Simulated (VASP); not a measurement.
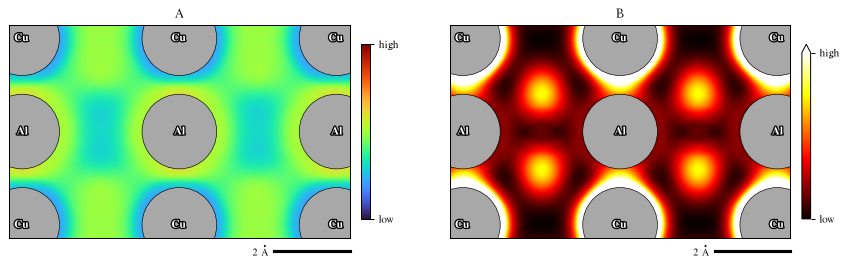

AlCu: 2 fields on the (100) plane of the conventional cell, with unlabelled colour scales. Grey discs cover the atomic cores.

Space group R-3m; a structure from a database of computed crystals, not necessarily the ambient phase; changed on purpose from its base cell (strained and moved within a subgroup); computed pressure about 6 GPa in this cell.

Theory: VASP 6.6.1, Kohn-Sham DFT of a periodic cell, PBEsol, VASP PAW PBE potentials, recommended.

Question: The panels show electron localisation function and valence pseudo-density in some order. Assign them.

Answer: Panel A: electron localisation function. Panel B: valence pseudo-density. From the grid: Al–Cu (2.48 Å): the density is about 0.3 e/Å³ at the midpoint; the ELF is about 0.45 at the midpoint.

Cost: the PBEsol single point behind this (2 atoms in its input) took 32 s of wall time on one MPI rank of AMD EPYC 9R45 (Zen 5). Launch command: `mpirun -np 1 vasp_std > vasp.out`. The host was shared with other jobs.
